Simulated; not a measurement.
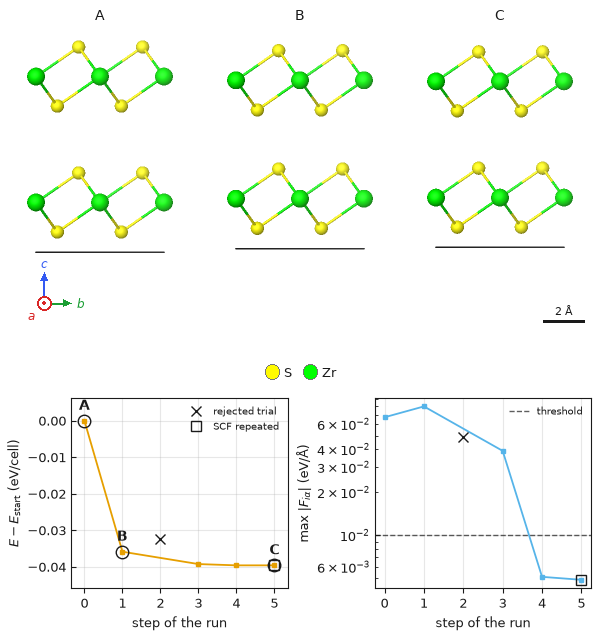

Frames of a constrained relaxation of a slab of composition ZrS$_{2}$, marked on the history of the run. The picture is a ball-and-stick view of the 2 × 2 repeat of the cell, outlined in the plane, without the vacuum, seen along the a axis.

Case: bilayer, upper layer shifted by (0, 0).

Theory: DFT PBE+D3(BJ), scalar-relativistic, plane waves, PAW.

Input file:
```yaml
crystal:
  lattice:
    - [3.6481572915, 0.0, 0.0]
    - [-1.8240786457, 3.1593968914, 0.0]
    - [0.0, 0.0, 44.2705330929]
  atoms:
    - { symbol: S, position: [0.6666666667, 0.3333333333, 0.3968245252] }
    - { symbol: Zr, position: [0.0, 0.0, 0.4297768421] }
    - { symbol: S, position: [0.3333333333, 0.6666666667, 0.462729159] }
    - { symbol: S, position: [0.6666666667, 0.3333333333, 0.537270841] }
    - { symbol: Zr, position: [0.0, 0.0, 0.5702231579] }
    - { symbol: S, position: [0.3333333333, 0.6666666667, 0.6031754748] }
  periodic: [true, true, false]
basis:
  ecutwfc: 420
kpoints:
  mp_grid: { grid: [12, 12, 1] }
  band_path:
    path:
      - [0, 0, 0]
      - [0.5, 0, 0]
      - [0.3333333333333, 0.3333333333333, 0]
      - [0, 0, 0]
    npoints: 8
hamiltonian:
  xc: pbe
  dispersion: d3bj
scf:
  occupations: { method: gaussian, width: 0.02 }
output:
  forces: true
  stress: true
  eigenvalues: true
  write_density: true
  write_potential: true
  elf: true
  volumetric_format: npy
relax:
  adjacent_minimum: "off"
  f_tol: 0.01
  max_steps: 50
  constraints: [{ sites: [0, 3], fix: xy }]
```

Launched with:
```bash
dft run input.yaml --threads 2 --pin off --max-ram 5120MiB --backend cpu --events-out ev --progress --plain --runs-dir out
```

What happens along the run?

Over 3 accepted moves (5 points after the start) the energy falls by 39.6 meV per cell of the calculation. Largest force component: 0.067 eV/Å at the start, 0.0049 eV/Å at the end. The line search rejected the trial step at point 2 of the run, counted from 0. 1 step only repeated the SCF at the same geometry. The largest moves relative to the structure's centre, 0.24 Å, are those of S1, Zr2, Zr5 and S6. S6 goes along the normal (−c). By element the largest moves are S 0.24 Å, Zr 0.24 Å. The cell stays as it was. From step 0 to 1: Zr and S atoms move most (0.19 Å), energy −35.8 meV per cell of the calculation. From step 1 to 5: S atoms move most (0.06 Å), energy −3.7 meV per cell of the calculation.

```csv
step,"E − E(0), meV/atom","largest force component, eV/Å",note
0,0.00,0.0671,
1,-5.97,0.0799,
2,-5.39,0.0490,rejected
3,-6.53,0.0390,
4,-6.59,0.0051,
5,-6.59,0.0049,"same geometry, SCF repeated"
```

Time and hardware: the PBE+D3(BJ) relaxation behind this (6 atoms in its input) needed 1.7 min of wall time on 2 threads of Intel Xeon Platinum 8259CL (Skylake/Cascade Lake), with a peak memory of 0.83 GiB. The host was shared with other jobs. The program was a development build.
